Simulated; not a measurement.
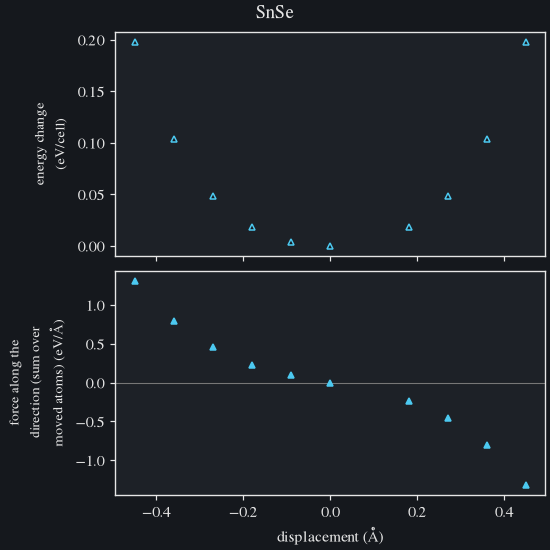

Calculation: one atom of a crystal moved along a line, all else fixed, by plane-wave density functional theory with PAW datasets, free energies less that of the undisturbed cell; scalar-relativistic. Level: LDA, no spin polarisation.

wave cutoff 420 eV; k mesh 6×6×4; occupations Gaussian; smearing width 0.05 eV; k shift (0, 0, 0) (mesh steps); start as given; moved atom 3; direction (−0.7065, −0.7065, 0.04251) (Cartesian unit vector).

The given structure:
```yaml
crystal:
  lattice:
    - [4.28533, 0.00000, 0.00000]
    - [0.00000, 4.28533, 0.00000]
    - [0.00000, 0.00000, 10.99069]
  atoms:
    - { symbol: Sn, position: [0.50000, 0.00000, 0.37223] }
    - { symbol: Sn, position: [0.00000, 0.50000, 0.62777] }
    - { symbol: Se, position: [0.50000, 0.00000, 0.61604] }
    - { symbol: Se, position: [0.00000, 0.50000, 0.38396] }
```

Figure. Energy change and force along the direction (sum over moved atoms) against displacement for SnSe, space group P4/nmm (No. 129).

The energy rises on both sides of the starting structure, which is therefore a minimum along this path. The energy change is 0.1973 eV/cell at displacement −0.45 Å and 0.1977 eV/cell at 0.45 Å; the lowest computed point is at displacement 0.00 Å (0.0000 eV/cell), in a single well. The force along the direction (sum over moved atoms) falls from 1.31 eV/Å at displacement −0.45 Å to −1.31 eV/Å at 0.45 Å, and changes sign near 0.00 Å. The harmonic force constant k (E = k x²/2 near the start) is 0.985 eV/Å².

Note: reference crystal is not relaxed.

Time and hardware: 10 of the runs behind this (LDA single point; inputs of 4 atoms) took 10 to 17 s of wall time each (median 14 s), on 1 to 2 threads of Intel Xeon Platinum 8488C (Sapphire Rapids) or virtual AMD Turin (Zen 5). Launch command of the longest: `dft run input.yaml --threads 2 --pin off --max-ram 5120MiB --backend cpu --events-out ev --progress --plain --runs-dir out`. The hosts were shared with other jobs. The program was a development build.
